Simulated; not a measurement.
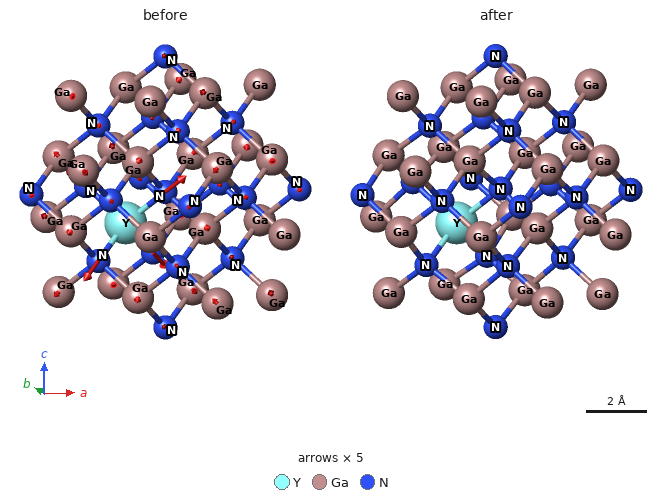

The structure of a defect cell of composition YGa15N16 before (left) and after (right) a relaxation, at one scale. The red arrows give the displacements, 5 times their true length.

The picture is a ball-and-stick view of the atoms within 5.0 Å of the atom that moves most (axes of the conventional cell (2 times the calculation's cell) (origin shifted)), seen slightly off an axis. Lengths and directions refer to the drawn axes.

Case: Y on a Ga site (a), charge +0, atoms relaxed at the host's cell.

The calculation used an electronic-structure code, DFT PBE, scalar-relativistic, plane waves, PAW. (plane-wave cutoff 420 eV; k-point mesh 3 × 3 × 3; occupations gaussian; smearing width 0.01 eV; no spin polarisation; atoms relaxed in a fixed cell; force threshold 0.025 eV/Å; at most 45 steps)

Summarise the run.

Answer. After 3 geometry steps the energy has fallen by 2.155 eV per cell of the calculation. The largest force component goes from 3.2 to 0.012 eV/Å. The largest moves, 0.21 Å, are those of N atoms. Largest moves by element: N 0.21 Å, Ga 0.05 Å. Y stays in place. The cell stays as it was. Among the contacts that change: N–Y 1.970 → 2.181 Å, Ga–N 1.970 → 1.935 Å, Ga–N 1.970 → 1.974 Å. Among the angles between lasting bonds that change: N–Ga–N 109.5° → 104.6°, Y–N–Ga 109.5° → 104.7°, Ga–N–Ga 109.5° → 113.8°. Cost: 58 s on 4 threads of Arm Neoverse V1, with other jobs on the host, peak memory 1.4 GiB.

Limits of the set-up: the periodic images lie only 7.9 Å apart, so the values are limited by the cell's size.
